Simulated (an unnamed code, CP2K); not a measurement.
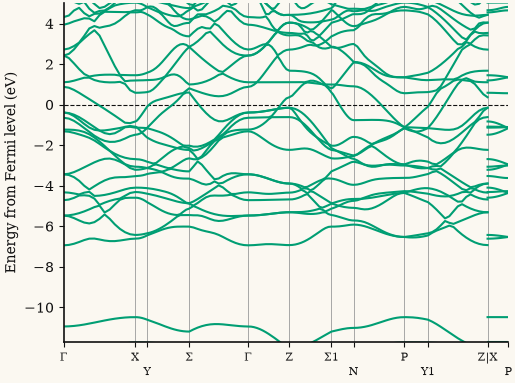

Band structure. Energies are counted from the Fermi level.

**Which system does the plot belong to?**
A. CaRu$_{2}$P$_{2}$, space group I4/mmm, 5 atoms in the primitive cell (a = 4.047 Å, c = 9.927 Å (tetragonal axes)); PBEsol
B. SnSeS, space group P3m1, 3 atoms in the cell (a = 3.760 Å, c = 6.364 Å (hexagonal axes)); SCAN
C. TaO$_{2}$F, space group P4/mmm, 4 atoms in the cell, relaxed with r2SCAN (a = 3.855 Å, c = 4.065 Å (tetragonal axes)); PBE

A. A metal: 2 bands cross the Fermi level along this path. At Z the nearest levels lie 0.16 eV below and 0.37 eV above the Fermi level. A body-centred tetragonal lattice: the path Γ–X–Y–Σ–Γ–Z–Σ1–N–P–Y1–Z|X–P runs through the special points of its Brillouin zone.

Computed with the unnamed code: PBEsol, unnamed-code PAW, no spin polarisation, no spin-orbit coupling, 9×9×9 k mesh, 420 eV cutoff, Fermi-Dirac smearing of 0.05 eV.

The PAW data sets were made with another functional. The k mesh is thin for a metal, so its Fermi level is uncertain. The cell is a database's computed one. In reduced coordinates of the cell that was run, X is (−0.5, 0.5, 0), Y is (−0.5, 0.5, −0.083), Σ is (−0.292, 0.292, −0.292), Z is (0.5, 0.5, −0.5), Σ1 is (0.292, 0.708, −0.708), N is (0, 0.5, −0.5), P is (−0.25, 0.75, −0.25) and Y1 is (0.083, 0.917, −0.5).

Wall times: PBE band structure in the unnamed code (4 atoms), 1.5 s on 2 threads of Intel Xeon 6975P-C (Granite Rapids); PBEsol band structure in the unnamed code (5 atoms), 24 s on one thread of Intel Xeon at 2.3 GHz. This isn't a like-for-like benchmark. The hosts were shared with other jobs. The unnamed code was a development build.
